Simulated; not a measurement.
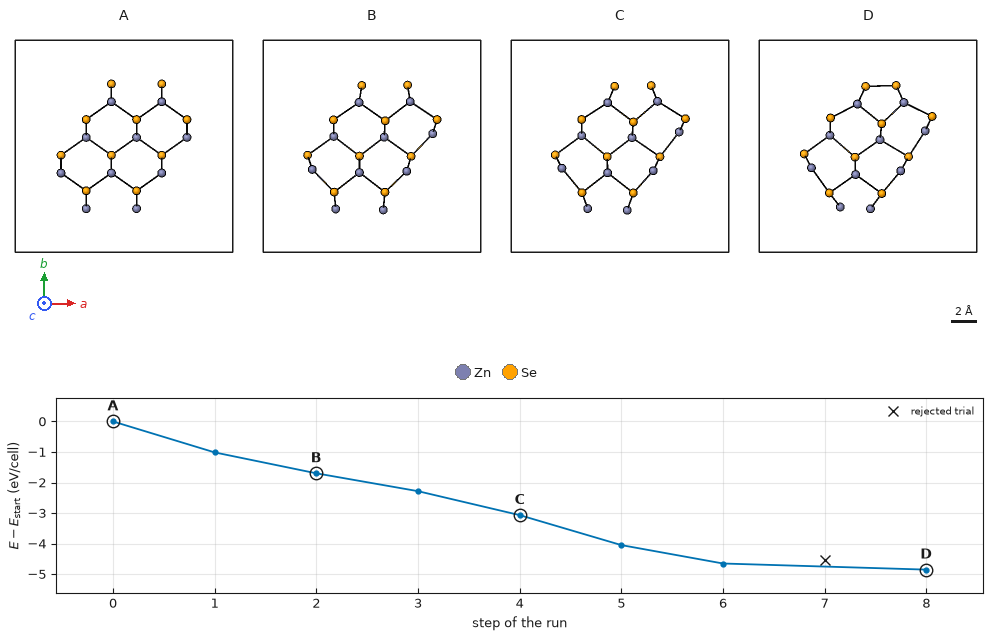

Frames of a relaxation of a wire of composition ZnSe, marked on the history of the run. Style: ball-and-stick. Shown: the 2 repeat of the cell, with the vacuum cut short (origin shifted), along the c axis.

Case: wire along [1 1 0], 20 atoms a period.

Computed with DFT PBE, scalar-relativistic, plane waves, PAW. Set-up: plane-wave cutoff 420 eV; k-point mesh 1 × 1 × 8; occupations gaussian; smearing width 0.05 eV; collinear spin; cell relaxed at fixed a, b, alpha, beta, gamma; force threshold 0.02 eV/Å; at most 45 steps.

### What happens along the run?

The run was cut off at its time limit before the relaxation converged, so the last structure is only a point on the way. Over 7 accepted moves (8 points after the start) the energy falls by 4.853 eV per cell of the calculation. The largest force component goes from 1.5 to 0.39 eV/Å. The line search rejected the trial step at point 7 of the run, counted from 0. The largest move relative to the centre of the atoms is that of a Se atom, 0.84 Å. By element the largest moves are Se 0.84 Å, Zn 0.82 Å. Along the periodic axis the drawn cell goes c 8.106 → 8.078 Å (−0.3 %). Among the contacts that change: Zn–Zn 4.053 → 2.435 Å, Se–Se 4.053 → 2.460 Å, Se–Zn 2.482 → 2.675 Å, Se–Zn 2.482 → 2.606 Å. New near contacts form, among them: Se–Se (4.05 → 2.46 Å). Bond angles that change, for instance: Zn–Se–Zn 109.5° → 88.4°, Zn–Se–Zn 109.5° → 90.4°, Zn–Se–Zn 109.5° → 91.0°. The program noted that the starting moments weren't kept. The run took 39 min on 4 threads of Arm Neoverse V1, with other jobs on the host, peak memory 5.5 GiB. From step 0 to 2: a Zn atom moves most (0.39 Å), energy −1.699 eV per cell of the calculation. From step 2 to 4: a Se atom moves most (0.39 Å), energy −1.369 eV per cell of the calculation. From step 4 to 8: a Zn atom moves most (0.40 Å), energy −1.785 eV per cell of the calculation.

```tsv
step	E − E(0), meV/atom	largest force component, eV/Å	note
0	0.00	1.5070	
1	-50.67	0.7263	
2	-84.93	0.6216	
3	-114.17	0.8806	
4	-153.39	1.2033	
5	-202.48	1.3020	
6	-232.63	0.4710	
7	-226.30	2.1267	rejected
8	-242.65	0.3865
```
